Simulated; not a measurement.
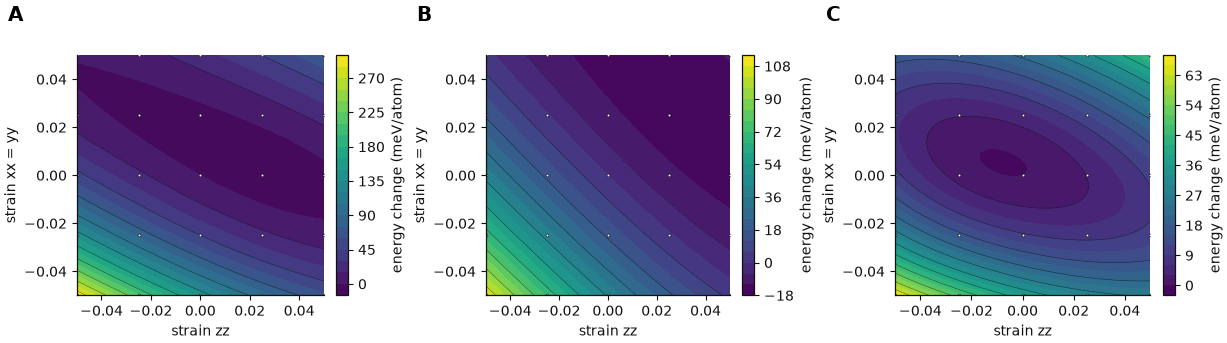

Each panel shows the map of the energy change over strain zz and strain xx = yy for one of these solids: HBr, Cmc2_1 (No. 36), 23.4 Å³/atom; HgPd, P4/mmm (No. 123), 16.9 Å³/atom; LiPb, R-3m (No. 166), 22.2 Å³/atom.

Method: biaxial strain in the xy plane and strain along z of a crystal, fractional coordinates fixed, by plane-wave density functional theory with PAW datasets, free energies less that of the undisturbed cell, pressure positive in compression. Level: r2SCAN, no spin polarisation.

### Which panel belongs to which solid?

A is HgPd (energy change from −7 meV/atom to 299 meV/atom); B is HBr (energy change from −16 meV/atom to 109 meV/atom); C is LiPb (energy change from 0.00 meV/atom to 67.93 meV/atom).

For HBr, limits of the calculation: reference crystal is not relaxed.

For HgPd, limits of the calculation: reference crystal is not relaxed.

For LiPb, limits of the calculation: reference crystal is not relaxed.

Cost: 75 of the runs behind this (r2SCAN single point; inputs of 2 to 4 atoms) took 11 to 45 s of wall time each (median 19 s), on one thread of Arm Neoverse V1. The hosts were shared, and the program was a development build.
